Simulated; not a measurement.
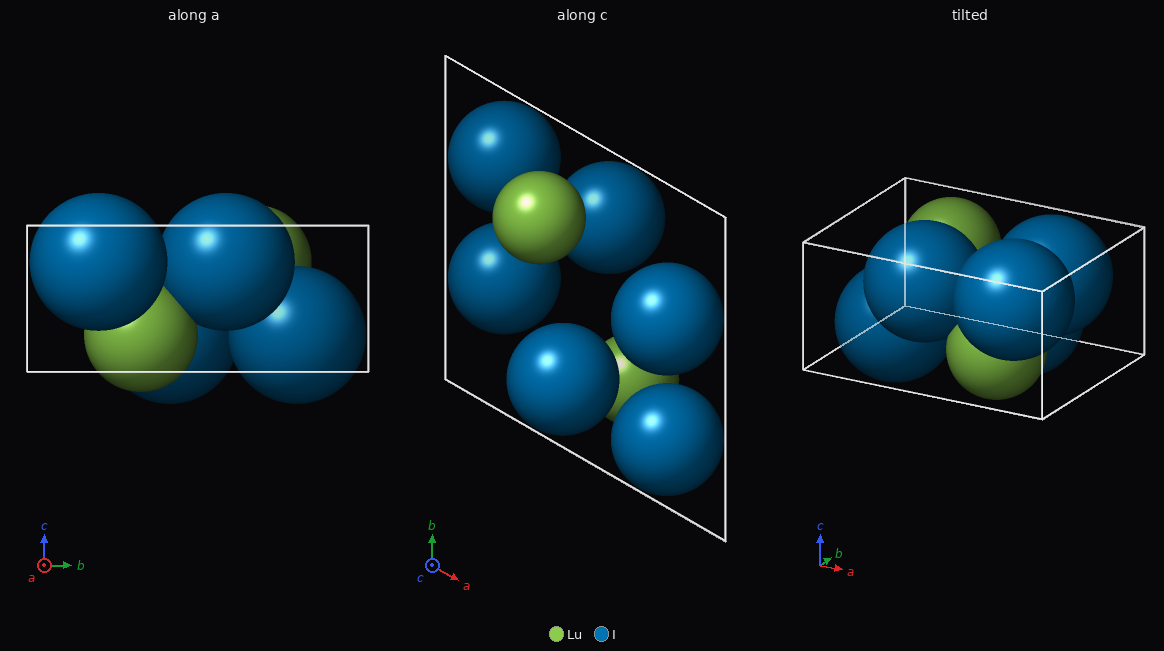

View along the a axis, along the c axis and slightly off an axis, drawn as a space-filling model. Thin lines show the conventional unit cell, with boundary atoms drawn in all their periodic places.

State composition, symmetry and coordination.

The compound is LuI$_{3}$. The lattice is primitive hexagonal and the space group P6_3/mmc (No. 194). The cell comprises 2 formula units: 2 Lu, 6 I. The coordination shell of Lu holds six I in a trigonal prismatic arrangement. Each I atom has two Lu in a bent arrangement around it.

Its origin is a structure listed in the Materials Project. What is shown is the relaxed result from the program, DFT, r2SCAN+rVV10, plane waves, PAW.

Cost: the r2SCAN+rVV10 relaxation behind this (8 atoms in its input) needed 4.5 min of wall time on 2 threads of AMD EPYC 7R13 (Zen 3), with a peak memory of 2.6 GiB. The host was shared, so the time is rough. The program was a development build.
